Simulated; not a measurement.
System: TaC, space group Fm-3m, 2 atoms in the cell, TaC type.

```xyz
2
Lattice="0.0000 2.2370 2.2370 2.2370 0.0000 2.2370 2.2370 2.2370 0.0000" Properties=species:S:1:pos:R:3 pbc="T T T"
Ta    0.0000    0.0000    0.0000
C     2.2370    2.2370    2.2370
```

Level of theory: DFT PBE, spin-orbit coupling, plane waves, PAW, 14×14×14 k mesh, 420 eV cutoff, Gaussian smearing of 0.05 eV.

What will the band structure and density of states look like? The path is Γ–X–U|K–Γ–L–W–X.

A metal: 6 spinor bands cross the Fermi level along this path (the two partners of a degenerate pair count as two). Bands cross the Fermi level on Γ–X, K–Γ, Γ–L and W–X, and not on X–U and L–W. The density of states at the Fermi level is about 0.63 per eV and cell (mean within 0.25 eV), or 0.32 per atom. By projected weight, the states within 0.3 eV of the Fermi level are Ta 5d (70 %) and C 2p (25 %).

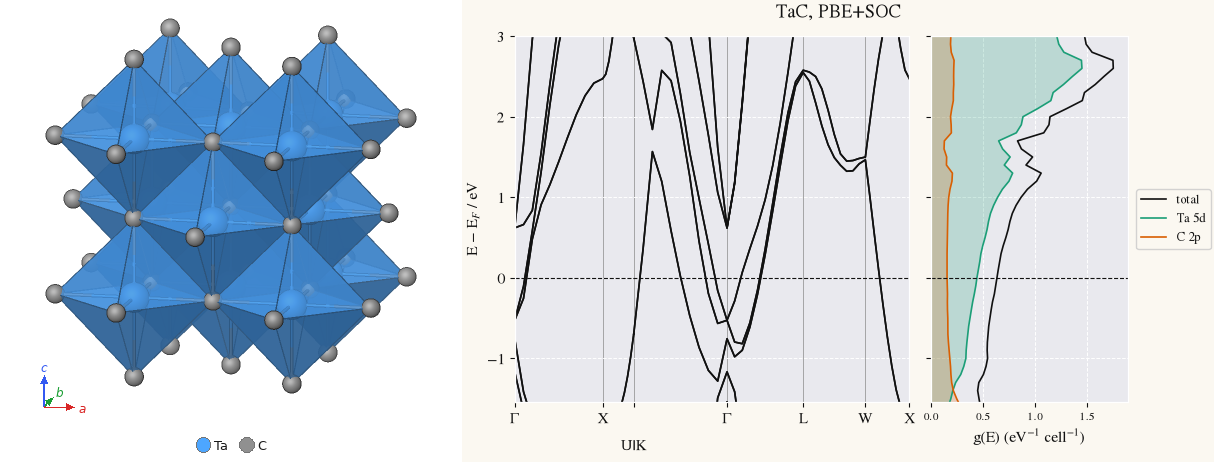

Band structure and density of states, beside the structure. Energies are counted from the Fermi level. The partial curves are projected on Löwdin-orthogonalised atomic shells.

Timing: the run behind this (2 atoms in its input, 3 SCF iterations) needed 18 s (wall time) on 4 threads of Arm Neoverse V2, with a peak memory of 0.56 GiB. Command: `dft run input.yaml --threads 4 --pin off --max-ram 7168MiB --backend cpu --events-out ev --progress --plain --runs-dir out`. The host was shared with other jobs. The program was a development build.
